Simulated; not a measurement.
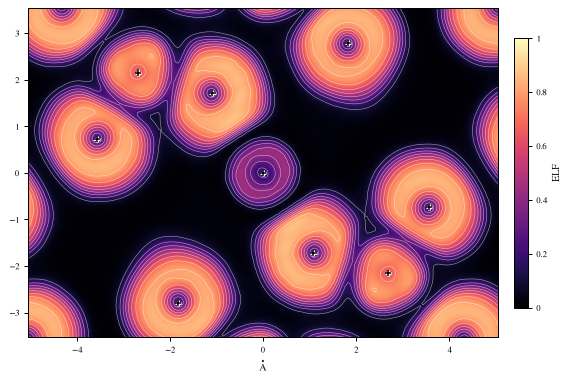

The electron localisation function on a plane through atoms (crosses mark nuclei in the plane).

The calculation used an electronic-structure code, DFT PBE+D3(BJ), scalar-relativistic, plane waves, PAW.

Candidates:
A. MgV2O6, a = 9.40 Å, b = 3.43 Å, c = 6.84 Å, α = 90.00°, β = 111.48°, γ = 90.00°. Space group C2/m; computed without spin polarisation.
B. WS2 (slab), a = 3.16 Å, b = 3.16 Å, c = 68.73 Å, α = 90.00°, β = 90.00°, γ = 120.00°. 

### Which candidate gave the map?

Candidate A: MgV2O6 on the (010) plane of the conventional cell, which holds Mg, V and O. V–O (1.66 Å): the ELF peaks at about 0.75 in the valence shell of O, 0.5 Å from its nucleus, and is about 0.30 at the midpoint. Mg–O (2.03 Å): the ELF peaks at about 0.85 in the valence shell of O, 0.7 Å from its nucleus, and is about 0.35 at the midpoint; an ionic contact with no shared pair.

Timing: of two timed runs behind this (inputs of 9 to 12 atoms), the shorter needed 26 s of wall time and the longer 4.9 min, on 4 threads of Arm Neoverse V2. Of these: PBE+D3(BJ) cell relaxation, 4.9 min. The hosts were shared, so the times are rough. The program was a development build.
